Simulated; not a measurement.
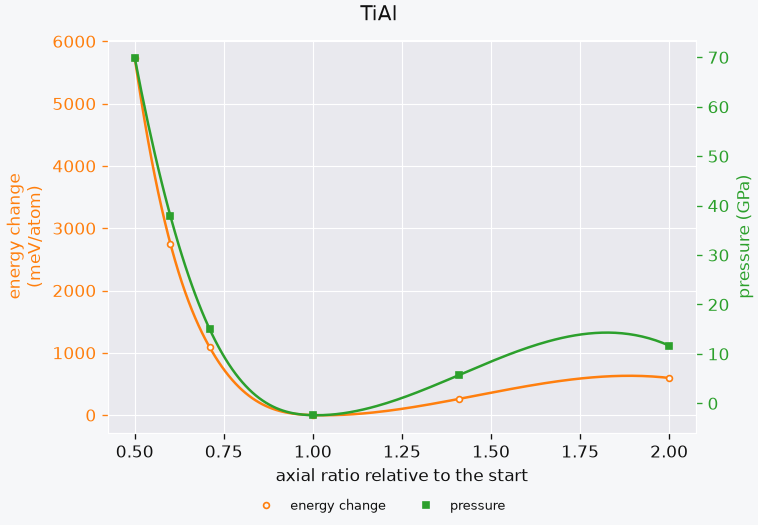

The picture above shows the energy change and pressure against relative axial ratio for TiAl, space group Pm-3m (No. 221).

Cell as given: a = 3.179 Å, b = 3.179 Å, c = 3.179 Å, α = 90.00°, β = 90.00°, γ = 90.00°; 2 atoms.

Calculation: deformation of a crystal at fixed volume, lengths along the axis scaled against those across it, fractional coordinates fixed, by plane-wave density functional theory with PAW datasets, free energies less that of the undisturbed cell, pressure positive in compression; scalar-relativistic. Level: PBEsol, no spin polarisation.

| setting | value |
| --- | --- |
| wave cutoff | 420 eV |
| k mesh | 16×16×16 |
| occupations | Gaussian |
| smearing width | 0.15 eV |
| k shift | (0, 0, 0) (mesh steps) |
| start | as given |
| path | trigonal |
| axis direction | (0.5774, 0.5774, 0.5774) (Cartesian unit vector) |

The numbers behind the figure:

```json
{"axial ratio relative to the start": "0.50", "energy change (meV/atom)": "5737", "pressure (GPa)": "69.9"}
{"axial ratio relative to the start": "0.60", "energy change (meV/atom)": "2753", "pressure (GPa)": "37.9"}
{"axial ratio relative to the start": "0.71", "energy change (meV/atom)": "1092", "pressure (GPa)": "15.1"}
{"axial ratio relative to the start": "1.00", "energy change (meV/atom)": "0", "pressure (GPa)": "-2.4"}
{"axial ratio relative to the start": "1.41", "energy change (meV/atom)": "260", "pressure (GPa)": "5.7"}
{"axial ratio relative to the start": "2.00", "energy change (meV/atom)": "596", "pressure (GPa)": "11.7"}
```

Keep in mind: atoms far too close at some points of the scan; reference crystal is not relaxed.

Timing: 6 of the runs behind this (PBEsol single point; inputs of 2 atoms) took 1.4 to 4 s of wall time each (median 3.3 s), on one thread of AMD EPYC 9R45 (Zen 5). Launch command: `dft run input.yaml --threads 1 --pin off --max-ram 2560MiB --backend cpu --events-out ev --progress --plain --runs-dir out`. The hosts were shared, and the program was a development build.
